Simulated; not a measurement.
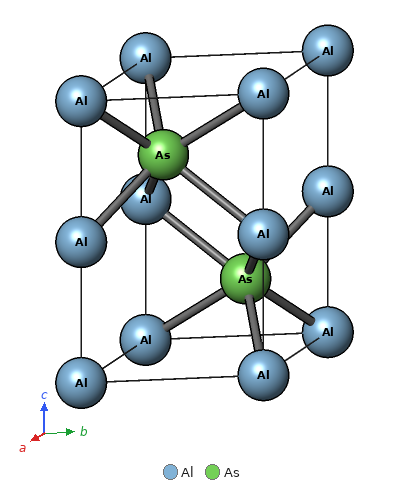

Ball-and-stick representation of a periodic structure, projected slightly off an axis. One conventional unit cell is framed, with atoms on its boundary repeated. Cell: a = 3.79 Å, b = 3.79 Å, c = 5.96 Å, α = 90.00°, β = 90.00°, γ = 120.00°.

Provenance: a structure listed in the Materials Project. Earlier steps of the study may have refined or changed the cell and positions. It was the input of a calculation with the program.

Question: In words:

Answer: The structure is one of AlAs. It is primitive hexagonal, space group P6_3/mmc (No. 194). This arrangement goes by the name nickel arsenide (NiAs) type. With Z = 2, the cell contains 2 Al, 2 As. Each Al atom is coordinated by six As in an octahedral arrangement at about 2.6 Å. Each As atom has six Al in a distorted trigonal prismatic arrangement at about 2.6 Å around it. The bonds build a three-dimensional framework.

Method: DFT PBE, scalar-relativistic, plane waves, PAW; a basis cut at 420 eV, 12×12×8 k-mesh, Gaussian smearing of 0.1 eV, no spin polarisation.

Question: Is the electronic structure metallic or gapped?

Answer: No gap: in this calculation bands cross the Fermi level.

Question: What net charge does each kind of atom have (Bader)?

Answer: Al +1.81 e; As -1.81 e.

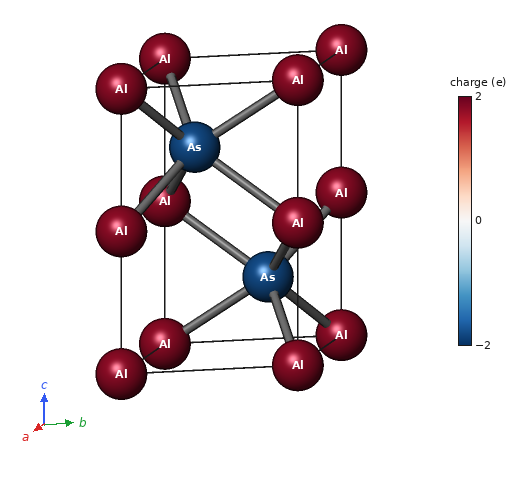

The atoms coloured by those charges. The run's cell of 4 atoms is drawn.

Question: Are forces and stress small enough to call this relaxed?

Answer: Yes. All forces vanish to within 0.01 eV/Å. The pressure is 0.0 GPa, close to zero.

A run of the PBE single point behind this (4 atoms in its input) took 58 s on one thread of Arm Neoverse V1, with a peak memory of 0.46 GiB. Command: `dft run input.yaml --threads 1 --pin off --max-ram 2560MiB --backend cpu --events-out ev --progress --plain --runs-dir out`. The host was shared, so the time is rough. The program was a development build.
